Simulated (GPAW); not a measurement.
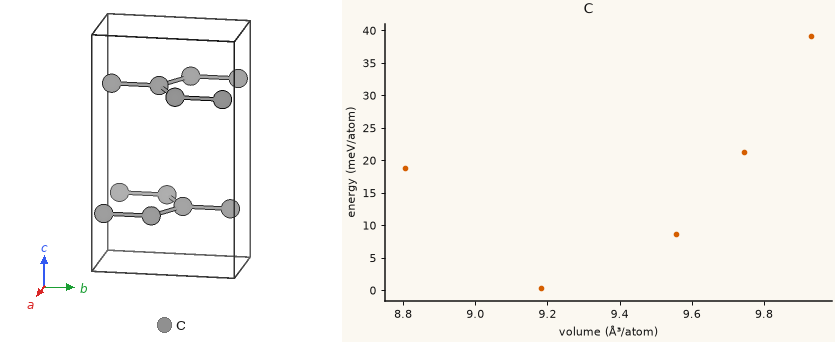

The picture above shows the energy against volume for C, space group Cmme (No. 67). The conventional cell is drawn beside the plot.

The given structure:
```xyz
4
Lattice="1.2280 -2.1271 0.0000 1.2280 2.1271 0.0000 0.0000 0.0000 7.1733" Properties=species:S:1:pos:R:3 pbc="T T T"
C     1.2280   -1.7724    5.4025
C     1.2280    0.3547    1.7708
C     1.2280    1.7724    1.7708
C     1.2280   -0.3547    5.4025
```

Calculation (GPAW 26.7.0): PAW DFT in plane waves, on a grid or in atomic orbitals, no spin polarisation; energies at scaled volumes of the given cell, shape and fractions fixed, counted from the fit's minimum, third-order Birch-Murnaghan fit. Level: LDA.

k mesh 10×10×3; occupations Fermi–Dirac; smearing width 0.05 eV; potentials GPAW PAW data sets (gpaw data 1.2.1); wave cutoff 800 eV; program settings basis pw.

The points at volume 8.9940 Å³/atom and 9.3688 Å³/atom are left out of the plot. What values does the calculation give there?

```tsv
volume (Å³/atom)	energy (meV/atom)
8.9940	5.94
9.3688	1.43
```

Limits of the calculation: the atomic fractions, and in a volume scan the shape, are frozen while scaling, which makes layered, chain and framework solids too stiff.

Timing: the LDA equation of state behind this (4 atoms in its input) needed 3.7 min of wall time on one thread of Intel Xeon Platinum 8375C (Ice Lake). The host was shared with other jobs, which can slow a run.
